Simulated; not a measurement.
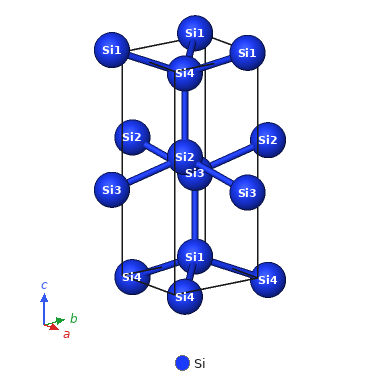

The system is Si (P6_3/mmc, No. 194; 4 atoms in the cell); the picture shows the reference structure. The energy is mapped over two homogeneous strains (x along [1 0 0], y along [1 2 0], z along [0 0 1] of the conventional cell). First axis: engineering shear strain xy. Second axis: strain +e along x and -e along y. Nothing is relaxed (fractional coordinates fixed). The scan uses a 9 × 9 grid; 45 points were computed and 36 follow by symmetry. Points are written as (first, second). All energies are given in meV/atom relative to the lowest grid point. The band gap closes in part of the range. Method: DFT PBE, scalar-relativistic, plane waves, PAW. Settings: cutoff 420 eV, k-mesh 12×12×6 in the order of the run's cell vectors, gaussian smearing 0.05 eV, no spin polarisation.

Its coordinates:

```yaml
crystal:
  lattice:
    - [3.85108, 0.00000, 0.00000]
    - [-1.92554, 3.33514, 0.00000]
    - [0.00000, 0.00000, 6.36468]
  atoms:
    - { symbol: Si, position: [0.33333, 0.66667, 0.06293] }
    - { symbol: Si, position: [0.66667, 0.33333, 0.56293] }
    - { symbol: Si, position: [0.33333, 0.66667, 0.43707] }
    - { symbol: Si, position: [0.66667, 0.33333, 0.93707] }
```

Range: engineering shear strain xy from −8 to 8 %; strain +e along x and -e along y from −7.00 to 7.00 %.

**What will the energy surface look like?**

The lowest grid point is at (0 %, 0.00 %). It is the only kind of minimum in the scanned range. The highest grid point, (−8 %, 7.00 %), lies 140 meV/atom above the lowest. Round the minimum the two coordinates are nearly uncoupled.

```csv
"second ↓, first →",−8,−6,−4,−2,0,2,4,6,8
7.00,140,126,116,111,109,111,116,126,140
5.25,93,79,69,63,61,63,69,79,93
3.50,60,46,35,29,27,29,35,46,60
1.75,41,26,15,9,7,9,15,26,41
0.00,35,20,9,2,0,2,9,20,35
−1.75,42,26,15,9,7,9,15,26,42
−3.50,62,46,35,29,26,29,35,46,62
−5.25,95,79,68,61,59,61,68,79,95
−7.00,140,124,113,106,104,106,113,124,140
```

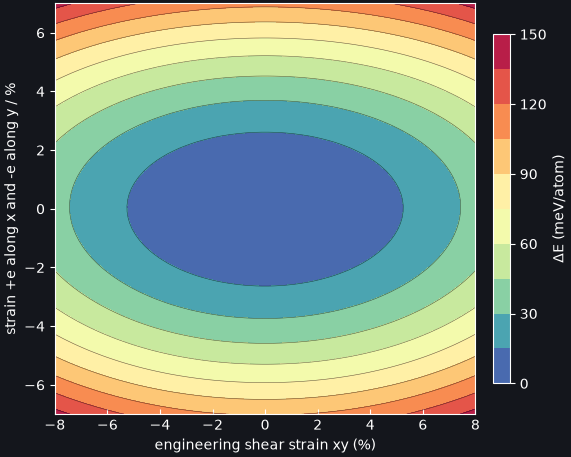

The picture shows filled contours. Between grid points the surface is interpolated.

Each point was launched as `dft run input.yaml --threads 2 --pin off --max-ram 4096MiB --backend cpu --events-out ev --progress --plain --runs-dir out`. Time for the 45 points that were run: 11 min on 2 threads of Arm Neoverse N1, on a shared host.

PAW datasets: the set soft_1.
